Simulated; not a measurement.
System: AlCl₃.

```yaml
crystal:
  lattice:
    - [2.97067, -5.14243, 0.00049]
    - [2.97067, 5.14243, 0.00049]
    - [-1.93327, 0.00000, 5.88348]
  atoms:
    - { symbol: Al, position: [0.83343, 0.16657, 0.00000] }
    - { symbol: Al, position: [0.16657, 0.83343, 0.00000] }
    - { symbol: Cl, position: [0.06991, 0.42661, 0.77422] }
    - { symbol: Cl, position: [0.57339, 0.93009, 0.22578] }
    - { symbol: Cl, position: [0.93009, 0.57339, 0.22578] }
    - { symbol: Cl, position: [0.42661, 0.06991, 0.77422] }
    - { symbol: Cl, position: [0.22841, 0.21924, 0.22760] }
    - { symbol: Cl, position: [0.78412, 0.78412, 0.77240] }
```

Space group P1; changed on purpose from its base cell (atom 7 (Cl) moved +0.067 A along Cartesian [1 -1 0]); not relaxed (largest force 0.4 eV/Å).

Method: DFT PBE+D3(BJ), scalar-relativistic, plane waves, PAW.

### What can the converged valence pseudo-density and electron localisation function tell about the bonding?

Al–Cl (2.33 Å): the density is about 0.5 e/Å³ at the midpoint; the ELF peaks at about 0.90 in the valence shell of Cl, 0.9 Å from its nucleus, and is about 0.85 at the midpoint.

### Metal or insulator at this level of theory?

It is gapped, with a Kohn–Sham gap of 5.1 eV on the k-point mesh (the band edges may lie off the mesh, which would make the gap smaller).

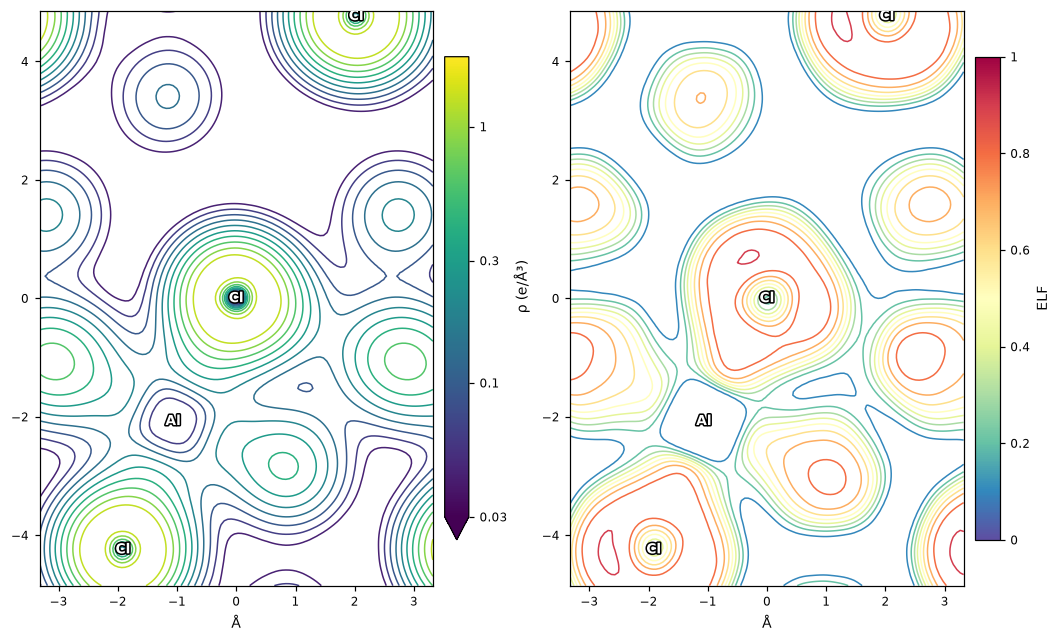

Computed valence pseudo-density and electron localisation function on the (101) plane of the conventional cell, in this order. 

In a PAW calculation such maps are meaningful between the atoms, not at the nuclei.

Cost: the PBE+D3(BJ) single point behind this (8 atoms in its input) took 19 s of wall time on 2 threads of Arm Neoverse V2, with a peak memory of 0.59 GiB. Launch command: `dft run input.yaml --threads 2 --pin off --max-ram 5120MiB --backend cpu --events-out ev --progress --plain --runs-dir out`. The host was shared, so the time is rough. The program was a development build.
